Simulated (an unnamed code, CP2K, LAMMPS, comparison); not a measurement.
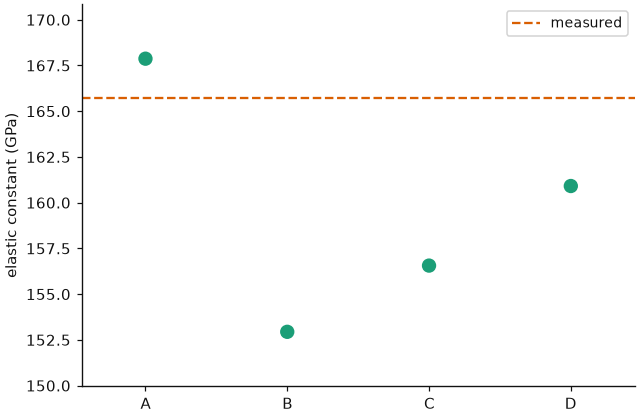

The picture above shows the elastic constant C11 by several levels of theory beside the measured value for Si (diamond cubic), space group Fd-3m (No. 227). The labels are replaced by letters. In alphabetical order the cases are: LDA; PBE; PBEsol; r2SCAN.

Cell as given: a = 3.838 Å, b = 3.838 Å, c = 3.838 Å, α = 60.00°, β = 60.00°, γ = 60.00°; 2 atoms.

Calculation (unnamed code): density functional and related methods for the ideal system with static nuclei, beside a published experiment.

- measurement temperature: 300 K

The measurement: picosecond acoustics phonon imaging; undoped single-crystal [100] platelet, 42 um thick, Al coated.

Which letter stands for which level of theory?

A: r2SCAN (167.9 GPa); B: PBE (152.9 GPa); C: PBEsol (156.6 GPa); D: LDA (160.9 GPa).

Caveats: about the measurement: Fit of group-velocity curves to imaging pattern; fast transverse mode not detected; values printed as those used for the overlaid curves, close to literature ultrasonic values; about the measurement and the calculation: same tensor component in the cubic axes; adiabatic room-temperature value beside the static one, though the printed value is close to the literature ultrasonic one; runs made as convergence tests (coarser mesh, lower cutoff, thinner slab) are left out here.

Notes kept with the whole set of runs made for this paper; some concern runs or levels that aren't shown here:
- Warning in the output of PBE, cutoff lowered to 240 eV elastic on 10×10×10: Warning: basis.ecutwfc = 240 eV is below the records' recommended 420 eV, and the density's cutoff is lower with it unless basis.ecutrho_ratio is high enough to keep the records' density cutoff: compare with a run at a higher cutoff
- Levels with a program named in square brackets are cheap methods (force fields, semi-empirical and tight-binding models, small bases), run as shipped; force fields were fitted by their makers to measured properties of such substances, so their agreement is no prediction.
- Some levels began from another cell of the same structure; their results are brought to the same axes.
- The levels marked 'coarse k mesh' or 'cutoff lowered' are unconverged on purpose, to show what the saving costs.
- The runs used are flagged as follows: the cutoff lies below the one recommended for the datasets (PBE, cutoff lowered to 240 eV elastic on 10×10×10).
- A check of the database entry that serves as start cell says: about 0.1 % short. It is no reference to that extent; relaxed levels don't depend on it.

Run times: 30 of the runs behind this (inputs of 2 atoms) took 0.4 to 64 s of wall time each (median 2 s), on 1 to 4 threads of various Arm Neoverse and Intel Xeon processors (where recorded). For example: PBE single point in the unnamed code (6 runs), 0.91 to 1.2 s each on 2 threads; PBEsol cell relaxation in the unnamed code, 1.7 s on 2 threads; r2SCAN cell relaxation in the unnamed code, 5.1 s on one thread; PBE+D3(BJ) cell relaxation in the unnamed code, 5.5 s on one thread; LDA elastic-constant run in the unnamed code, 39 s on one thread; PBEsol elastic-constant run in the unnamed code, 64 s on one thread. The times give a sense of scale, and aren't a controlled comparison. Some hosts were shared, and the unnamed code was a development build.
